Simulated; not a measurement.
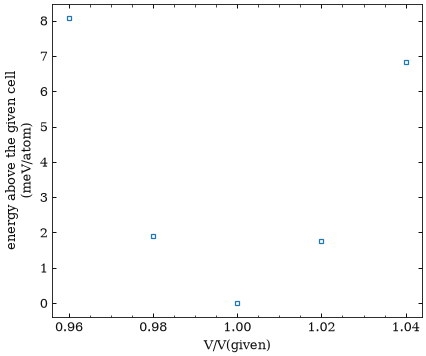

The figure shows the energy above the given cell against V/V(given) for HgF₂, space group Fm-3m (No. 225).

The given structure:
```
CELL_PARAMETERS angstrom
0.00000 2.75506 2.75506
2.75506 0.00000 2.75506
2.75506 2.75506 0.00000
ATOMIC_POSITIONS crystal
Hg 0.00000 0.00000 0.00000
F 0.25000 0.25000 0.25000
F 0.75000 0.75000 0.75000
```

How it was computed, with an electronic-structure code: plane-wave density functional theory, PAW datasets, Gaussian smearing 0.05 eV: equation of state, the given zero-pressure cell scaled in volume with shape and atoms relaxed (as far as symmetry leaves them free). Level: PBEsol with D3(BJ), no spin polarisation. The state reached is without moments.

| setting | value |
| --- | --- |
| exact exchange fraction | 0 |
| fraction rule | fixed |
| exchange screening | 0 1/Å |
| wave cutoff | 420 eV |
| k mesh | 8×8×8 |

V(given) is 13.94 Å³/atom.

From this curve and the settings, what does the calculation give for the pressure at the same points?

The pressure falls from 4.81 GPa at V/V(given) 0.96 to −3.77 GPa at 1.04, and changes sign near 1.00.

| V/V(given) | pressure (GPa) |
| --- | --- |
| 0.96 | 4.81 |
| 0.98 | 2.26 |
| 1.00 | 0.00 |
| 1.02 | −2.00 |
| 1.04 | −3.77 |

Note: no spin-orbit coupling, which matters for these elements.

Timing: 5 of the runs behind this (inputs of 3 atoms) took 0.67 to 0.7 s of wall time each (median 0.68 s), on 4 threads of Arm Neoverse V1. Launch command: `dft run input.yaml --threads 4 --pin off --max-ram 8192MiB --backend cpu --events-out ev --progress --plain --runs-dir out`. The hosts were shared, and the program was a development build.
